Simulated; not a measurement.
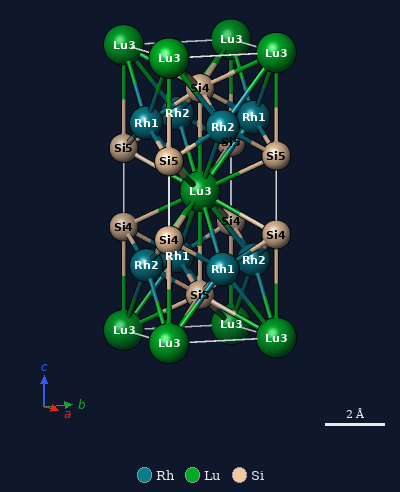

The structure (ball-and-stick view of the cell 2 times as large as that of the calculation, set on its symmetry axes, seen slightly off an axis; atoms are numbered from 1 in the order of the input).

# Two runs on LuRh2Si2

System: LuRh2Si2 (I4/mmm, 5 atoms in the cell).
Method of run A: DFT with PBE, PAW plane waves, no spin polarisation.

The structure derives from an entry of the Crystallography Open Database. Text and figures count atoms from 1; the logs count them from 0 in places.

## Input file, run A
```yaml
crystal:
  lattice:
    - [0.0, 3.971942, 0.0]
    - [3.971942, 0.0, 0.0]
    - [1.985971, 1.985971, -4.900383]
  atoms:
    - { symbol: Rh, position: [0.75, 0.25, 0.5] }
    - { symbol: Rh, position: [0.25, 0.75, 0.5] }
    - { symbol: Lu, position: [0.0, 0.0, 0.0] }
    - { symbol: Si, position: [0.362, 0.362, 0.276] }
    - { symbol: Si, position: [0.638, 0.638, 0.724] }
  symmetry: { tolerance: 0.0003 }
kpoints:
  mp_grid: { grid: [5, 5, 5], shift: [0, 0, 0] }
magnetization:
  spin_polarized: false
scf:
  occupations: { method: fermi_dirac }
hamiltonian:
  pseudopotentials: { kind: paw }
  xc: pbe
basis:
  ecutwfc: 420
output:
  forces: true
  stress: true
  eigenvalues: true
```

Launched with:
```bash
dft run input.yaml --threads 1 --pin off --max-ram 2560MiB --backend cpu --events-out ev --progress --plain --runs-dir out
```

Hardware: 1 thread of AMD EPYC (Zen 4), 64 GiB of memory available, shared host.

## Output, shortened to warnings, some set-up lines, iterations and results (run A)
```
Basis set: ecut = 420 eV, 1517 PW (Γ), exchange–correlation on 54×54×80 points (8 copies of the dense FFT grid, shifted against one another)
Symmetry: 16 space group operations
k-points: 18 of 125
Initial density: superposition of atomic densities (neutral atoms: chi_scale 0, normalization atom), corrected by the library's trained network
[...]
SCF iter   1: F=—  HF=-28814.421454 eV  |F-HF|=—  |Δ(HF+E_count)|=         —  Δρ=4.82e-3  dr2=2.14e-2  ethr=1.77e-3  ⟨swp⟩=7.5  Hψ=3456  notcnv=0  defer=1
SCF iter   2: F=—  HF=-28814.413034 eV  |F-HF|=—  |Δ(HF+E_count)|=   8.42e-3  Δρ=2.58e-3  dr2=9.81e-3  ethr=3.19e-5  ⟨swp⟩=2.1  Hψ=1454  notcnv=0  defer=1
SCF iter   3: F=—  HF=-28814.411793 eV  |F-HF|=—  |Δ(HF+E_count)|=   1.24e-3  Δρ=1.03e-3  dr2=8.62e-4  ethr=1.46e-5  ⟨swp⟩=2.2  Hψ=1139  notcnv=0  defer=1
SCF iter   4: F=—  HF=-28814.411065 eV  |F-HF|=—  |Δ(HF+E_count)|=   7.28e-4  Δρ=6.94e-4  dr2=4.80e-4  ethr=1.29e-6  ⟨swp⟩=3.0  Hψ=1562  notcnv=0  defer=1
SCF iter   5: F=—  HF=-28814.410906 eV  |F-HF|=—  |Δ(HF+E_count)|=   1.59e-4  Δρ=2.01e-4  dr2=8.28e-5  ethr=7.16e-7  ⟨swp⟩=2.1  Hψ=1284  notcnv=0  defer=2
SCF iter   6: F=—  HF=-28814.410892 eV  |F-HF|=—  |Δ(HF+E_count)|=   1.40e-5  Δρ=8.00e-5  dr2=4.35e-6  ethr=1.24e-7  ⟨swp⟩=2.0  Hψ=1162  notcnv=0  defer=2
SCF iter   7: F=—  HF=-28814.410893 eV  |F-HF|=—  |Δ(HF+E_count)|=   4.61e-7  Δρ=2.46e-5  dr2=3.42e-7  ethr=6.49e-9  ⟨swp⟩=2.3  Hψ=1342  notcnv=0  defer=2
SCF iter   8: F=-28814.410892 eV  HF=-28814.410892 eV  |F-HF|=3.61e-9  |Δ(HF+E_count)|=   5.82e-8  Δρ=4.65e-6  dr2=1.53e-8  ethr=1.49e-10  ⟨swp⟩=10.9  Hψ=4647  notcnv=0
SCF 1 converged in 8 iterations: F = -28814.410892 eV  dr2 = 1.53e-8
SCF converged after 8 iterations
Free energy (F): -28814.410892 eV
Harris-Foulkes:  -28814.410892 eV  (|F-HF|=3.61e-9)
Internal energy: -28814.343648 eV  (E = F + TS)
E sigma→0 (E₀):  -28814.377270 eV
Entropy (-TS):   -0.067244 eV (-13.449 meV/atom)
Fermi energy:    17.537691 eV
--- Per-component energies (eV) ---
  E_band       = -191.165383
  E_kinetic    = 1667.456488
  E_local      = -10991.250245  (includes V_loc(G=0)·N_el)
  E_nonlocal   = 1334.951758
  E_hartree    = 4457.035862
  E_xc         = -781.881849
  E_vxc        = -921.699294  (∫ρ·V_xc dr)
  E_paw        = -15573.884275  (= ΣΔE_a)
  E_vpaw       = -194.706116  (= ΣTr[D̂ρ^β])
  E_aug_tail   = 0.001778  (compensation charges beyond the density's cutoff)
  E_ewald      = -8926.773165
  E_smearing   = -0.067244  (= −TS)
  E_closure    = 0.000000  (closes the sum)
  Σ components = -28814.410892   (vs F -28814.410892, Δ=0.00e0)
--- Forces (eV/Å), atoms counted from 1 ---
  atom   1  Rh     0.00000000     0.00000000     0.00000000
  atom   2  Rh    -0.00000000     0.00000000     0.00000000
  atom   3  Lu     0.00000000     0.00000000     0.00000000
  atom   4  Si     0.00000000     0.00000000     3.82345220
  atom   5  Si    -0.00000000     0.00000000    -3.82345220
  max |Σ_I F_I| component: 1.64e-29 eV/Å
--- Stress (GPa, compression-positive) ---
       18.139661      -0.000000       0.000000
       -0.000000      18.139661       0.000000
        0.000000       0.000000      12.875007
  P = ⅓ Tr σ = 16.3848 GPa (163.848 kbar)
```

For run B the input was changed thus:
```diff
+  hubbard: { sites: [{ species: Rh, l: d, u_eff: 5.0 }], double_counting: amf }
+  write_density: true
+  write_potential: true
+  elf: true
+  volumetric_format: npy
```

Predict how the results change.

The total energies belong to different models, so their difference says nothing on which is more stable or more accurate. The largest force goes from 3.823 to 3.925 eV/Å. The SCF takes 10 iterations against 8. On the same kind of shared host run B took about 2.4 times as long. The two runs start from different initial densities, which also moves the count.

## Output, shortened to warnings, some set-up lines, iterations and results (run B)
```
Basis set: ecut = 420 eV, 1517 PW (Γ), exchange–correlation on 54×54×80 points (8 copies of the dense FFT grid, shifted against one another)
Symmetry: 16 space group operations
k-points: 18 of 125
Initial density: superposition of atomic densities (chi_scale 0.1, normalization cell, long waves kept (reshape's long-wave potential 0.00 eV rms))
[...]
SCF iter   1: F=—  HF=-28825.663310 eV  |F-HF|=—  |Δ(HF+E_count)|=         —  Δρ=2.38e-1  dr2=8.27e1  ethr=3.10e-3  ⟨swp⟩=7.3  Hψ=3203  notcnv=0
SCF iter   2: F=—  HF=-28814.799805 eV  |F-HF|=—  |Δ(HF+E_count)|=    1.09e1  Δρ=5.09e-2  dr2=1.41e0  ethr=3.10e-3  ⟨swp⟩=5.4  Hψ=2369  notcnv=0
SCF iter   3: F=—  HF=-28814.520494 eV  |F-HF|=—  |Δ(HF+E_count)|=   2.79e-1  Δρ=3.11e-2  dr2=5.44e-1  ethr=2.10e-3  ⟨swp⟩=3.3  Hψ=1705  notcnv=0  defer=15
SCF iter   4: F=—  HF=-28814.541317 eV  |F-HF|=—  |Δ(HF+E_count)|=   2.08e-2  Δρ=1.50e-2  dr2=9.87e-2  ethr=8.12e-4  ⟨swp⟩=4.1  Hψ=1997  notcnv=0  defer=13
SCF iter   5: F=—  HF=-28814.534233 eV  |F-HF|=—  |Δ(HF+E_count)|=   7.08e-3  Δρ=7.06e-3  dr2=2.36e-2  ethr=1.47e-4  ⟨swp⟩=2.4  Hψ=1520  notcnv=0  defer=13
SCF iter   6: F=—  HF=-28814.540496 eV  |F-HF|=—  |Δ(HF+E_count)|=   6.26e-3  Δρ=1.64e-3  dr2=1.46e-3  ethr=3.52e-5  ⟨swp⟩=2.1  Hψ=1330  notcnv=0  defer=13
SCF iter   7: F=—  HF=-28814.540669 eV  |F-HF|=—  |Δ(HF+E_count)|=   1.73e-4  Δρ=5.46e-4  dr2=2.20e-4  ethr=2.19e-6  ⟨swp⟩=2.4  Hψ=1330  notcnv=0  defer=13
SCF iter   8: F=—  HF=-28814.540674 eV  |F-HF|=—  |Δ(HF+E_count)|=   4.89e-6  Δρ=2.28e-4  dr2=4.40e-5  ethr=3.28e-7  ⟨swp⟩=2.3  Hψ=1241  notcnv=0  defer=13
SCF iter   9: F=—  HF=-28814.540662 eV  |F-HF|=—  |Δ(HF+E_count)|=   1.20e-5  Δρ=2.77e-5  dr2=1.54e-6  ethr=6.57e-8  ⟨swp⟩=2.0  Hψ=1307  notcnv=0  defer=14
SCF iter  10: F=-28814.540661 eV  HF=-28814.540661 eV  |F-HF|=8.17e-9  |Δ(HF+E_count)|=   2.72e-7  Δρ=9.07e-6  dr2=3.88e-8  ethr=1.49e-10  ⟨swp⟩=16.7  Hψ=8626  notcnv=0
SCF 1 converged in 10 iterations: F = -28814.540661 eV  dr2 = 3.88e-8
SCF converged after 10 iterations
Free energy (F): -28814.540661 eV
Harris-Foulkes:  -28814.540661 eV  (|F-HF|=8.17e-9)
Internal energy: -28814.486214 eV  (E = F + TS)
E sigma→0 (E₀):  -28814.513438 eV
Entropy (-TS):   -0.054447 eV (-10.889 meV/atom)
Fermi energy:    17.579565 eV
--- Per-component energies (eV) ---
  E_band       = -193.670483
  E_kinetic    = 1666.762672
  E_local      = -10987.821729  (includes V_loc(G=0)·N_el)
  E_nonlocal   = 1334.293249
  E_hartree    = 4454.672375
  E_xc         = -781.847425
  E_vxc        = -921.653504  (∫ρ·V_xc dr)
  E_hubbard    = -0.205934  (on-site DFT+U / exact-exchange correction)
  E_vhub       = -0.411956  (the Hubbard potential's part of the band-sum identity)
  E_paw        = -15573.568037  (= ΣΔE_a)
  E_vpaw       = -194.183790  (= ΣTr[D̂ρ^β])
  E_aug_tail   = 0.001780  (compensation charges beyond the density's cutoff)
  E_ewald      = -8926.773165
  E_smearing   = -0.054447  (= −TS)
  E_closure    = 0.000000  (closes the sum)
  Σ components = -28814.540661   (vs F -28814.540661, Δ=0.00e0)
DFT+U double counting: amf (around mean field; hamiltonian.hubbard.double_counting)
--- Forces (eV/Å), atoms counted from 1 ---
  atom   1  Rh     0.00000000     0.00000000    -0.00000000
  atom   2  Rh    -0.00000000     0.00000000     0.00000000
  atom   3  Lu     0.00000000     0.00000000     0.00000000
  atom   4  Si     0.00000000     0.00000000     3.92516770
  atom   5  Si    -0.00000000     0.00000000    -3.92516770
  max |Σ_I F_I| component: 4.44e-16 eV/Å
--- Stress (GPa, compression-positive) ---
       17.966378      -0.000000       0.000000
       -0.000000      17.966378       0.000000
        0.000000       0.000000      13.314263
  P = ⅓ Tr σ = 16.4157 GPa (164.157 kbar)
Occupation matrices written to [file]
```

## The two runs side by side

```tsv
quantity	run A	run B
outcome	converged	converged
free energy per atom (eV)	−5762.8822	−5762.9081
energy per atom, smearing taken to zero (eV)	−5762.8755	−5762.9027
pressure (GPa)	16.38	16.42
largest force (eV/Å)	3.823	3.925
SCF iterations	8	10
irreducible k-points	18	18
plane waves at Γ	1517	1517
wall time (shared host)	2.2 s	5.1 s
```

For both runs: The cell is under a pressure of 16.4 GPa at this level, so it is not at its equilibrium volume.
